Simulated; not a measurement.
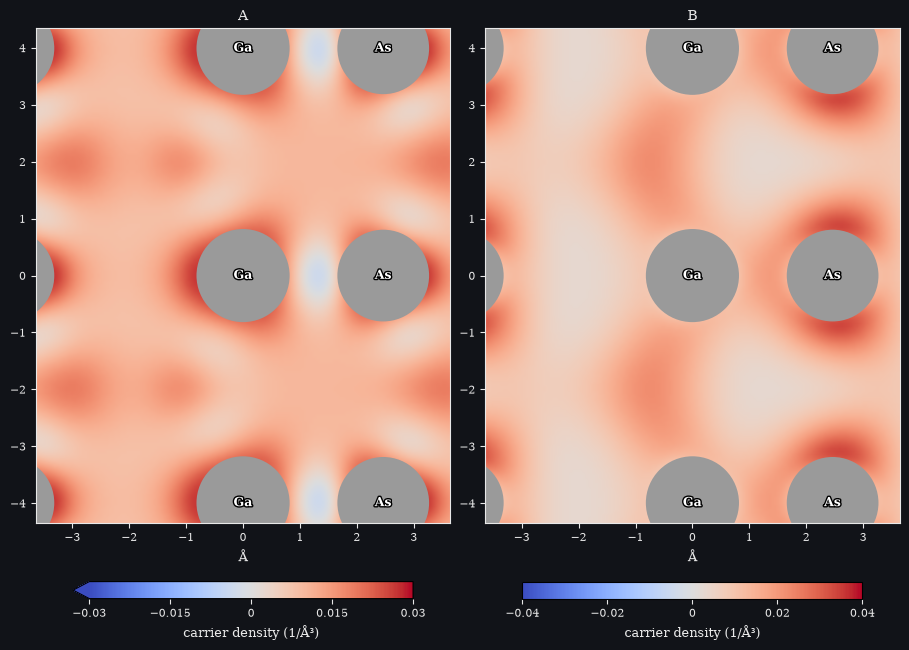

GaAs, doped once with holes and once with electrons (0.25 e in the calculation's cell of 4 atoms, uniform background, atoms fixed). Each panel shows the carrier's density (positive where it sits) on the (11̄0) plane of the conventional cell; grey discs cover the cores. Cores are masked to 0.8 Å (Ga) and 0.8 Å (As). This is very heavy doping.

Space group P6_3mc; the calculation finds a residual pressure of about 3 GPa at this fixed cell. This isn't the usual form at ambient conditions. The cell comes from a database of computed structures, not from a measurement.

Theory: DFT PBE, scalar-relativistic, plane waves, PAW.

Question: Tell the hole from the electron.

Answer: A is the electron: outside the cores it is densest 0.9 Å from a gallium nucleus; it divides as As about 60 % and Ga about 40 %. B is the hole: outside the cores it is densest at the edge of the masked core of As; it divides as As about 70 % and Ga about 30 %. Shares are sums over atomic cells sized by the Bader volumes, which fill 40 % (Ga) and 60 % (As) of the cell, so only an excess over these marks a preference; they are shares of the net change, screening included, and the band-edge orbitals themselves can be more concentrated.

Run times: 3 timed runs behind this (inputs of 4 atoms) took 59 to 61 s of wall time each, on one thread of Arm Neoverse V1. Launch command: `dft run input.yaml --threads 1 --pin off --max-ram 2560MiB --backend cpu --events-out ev --progress --plain --runs-dir out`. The hosts were shared with other jobs. The program was a development build.
